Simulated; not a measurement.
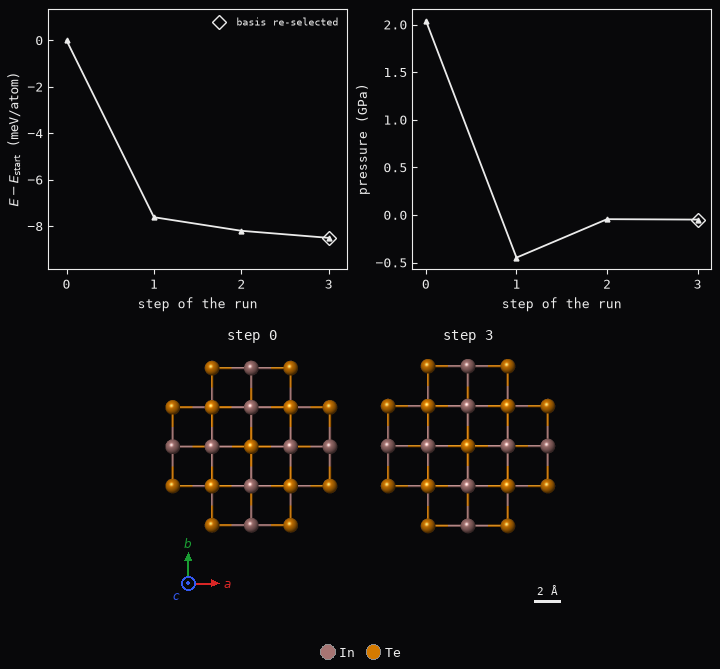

First and last geometry of a relaxation of a crystal of InTe (set up in Fm-3m), with the history of the run. Style: ball-and-stick. Shown: the conventional cell (4 times the calculation's cell), along the c axis. Lengths and directions refer to the drawn axes.

Case: the second end member.

The calculation used DFT PBE, scalar-relativistic, plane waves, PAW. Set-up: plane-wave cutoff 420 eV; k-point mesh 12 × 12 × 12; occupations gaussian; smearing width 0.1 eV; no spin polarisation; cell and atoms relaxed; force threshold 0.005 eV/Å; at most 80 steps.

### What do the curves and the structures tell?

It converged. After 2 accepted moves (3 points after the start) the energy has fallen by 8.5 meV per atom. All forces vanish by symmetry, so only the cell relaxes. The pressure goes from 2.04 to −0.05 GPa. The SCF was repeated once at an unchanged geometry on a basis and grid sized afresh for the cell, which shifted the energy by 0.3 meV per atom at most. The atoms keep their places relative to the cell (all moves are under 0.005 Å). Cell: a = b = c 6.191 → 6.289 Å (+1.6 %). Volume +4.8 %. Some distances before and after: In–Te 3.095 → 3.145 Å. The space group stays Fm-3m (No. 225).

```tsv
step	E − E(0), meV/atom	pressure, GPa	volume, Å³/atom	note
0	0.00	2.04	29.659	
1	-7.61	-0.45	31.428	
2	-8.20	-0.04	31.095	
3	-8.50	-0.05	31.095	same geometry, new basis
```

Timing: the PBE cell relaxation behind this (2 atoms in its input) took 7.9 s of wall time on 2 threads of Arm Neoverse V2, with a peak memory of 0.39 GiB. Command: `dft run input.yaml --threads 2 --pin off --max-ram 5120MiB --backend cpu --events-out ev --progress --plain --runs-dir out`. The host was shared with other jobs. The program was a development build.
